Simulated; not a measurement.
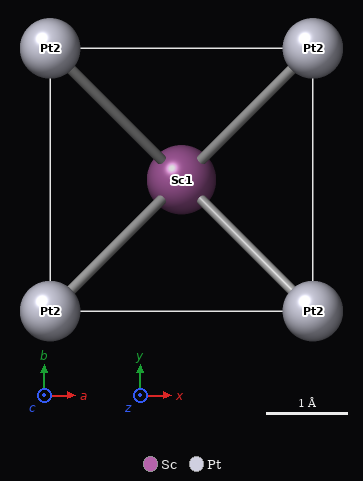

A scan of a crystal of ScPt (Pm-3m): the cell is strained along x and oppositely along y, with the atoms kept at their fractional coordinates. x, y and z are the Cartesian axes of the input. The picture shows the reference cell. Style: ball-and-stick. Shown: the cell of the calculation, along the c axis.

These are results of DFT PBEsol, scalar-relativistic, plane waves, PAW, not measurements. Set-up: plane-wave cutoff 420 eV; k-point mesh 14 × 14 × 14; occupations gaussian; smearing width 0.15 eV; no spin polarisation. Energies (free energies at the smearing named) are counted from the cell as listed in its source, which wasn't relaxed.

Input file:
```yaml
crystal:
  lattice:
    - [3.27, 0.0, 0.0]
    - [0.0, 3.27, 0.0]
    - [0.0, 0.0, 3.27]
  atoms:
    - { symbol: Sc, position: [0.5, 0.5, 0.5] }
    - { symbol: Pt, position: [0.0, 0.0, 0.0] }
basis:
  ecutwfc: 420
kpoints:
  mp_grid: { grid: [14, 14, 14] }
hamiltonian:
  xc: pbesol
scf:
  occupations: { method: gaussian, width: 0.15 }
output:
  forces: true
  stress: true
  eigenvalues: true
```

Launched with:
```bash
dft run input.yaml --threads 1 --pin off --max-ram 2560MiB --backend cpu --events-out ev --progress --plain --runs-dir out
```

What energies does the calculation give (the strain: −0.0600, −0.0450, −0.0300, −0.0150, 0.0000, 0.0075, 0.0150, 0.0225, 0.0300, 0.0375, 0.0450, 0.0525, 0.0600)?

Answer.
```
 strain  ΔE (meV/atom)
−0.0600           19.9
−0.0450           12.5
−0.0300            7.1
−0.0150            2.1
 0.0000            0.0
 0.0075            0.6
 0.0150            2.1
 0.0225            4.5
 0.0300            7.1
 0.0375            9.8
 0.0450           12.5
 0.0525           15.7
 0.0600           19.9
```

Points that are alike by symmetry were computed once.

The lowest computed point lies at the strain 0.00 (0.0 meV/atom). The end points stand at 19.9 meV/atom (−0.06) and 19.9 meV/atom (0.06). The unrelaxed reference is under a pressure of −1.4 GPa. The distortion takes the space group from Pm-3m to Pmmm. At the strain −0.06 the cell of the drawing goes a 3.270 → 3.074 Å, b 3.270 → 3.466 Å.

As a plot (hollow markers are points alike by symmetry):

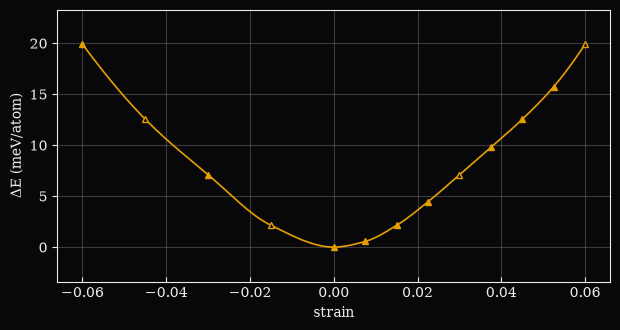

Time and hardware: 8 of the runs behind this (PBEsol single point; inputs of 2 atoms) took 4.8 to 18 s of wall time each (median 13 s), on one thread of Arm Neoverse V1 or Arm Neoverse V2. The hosts were shared, and the program was a development build.
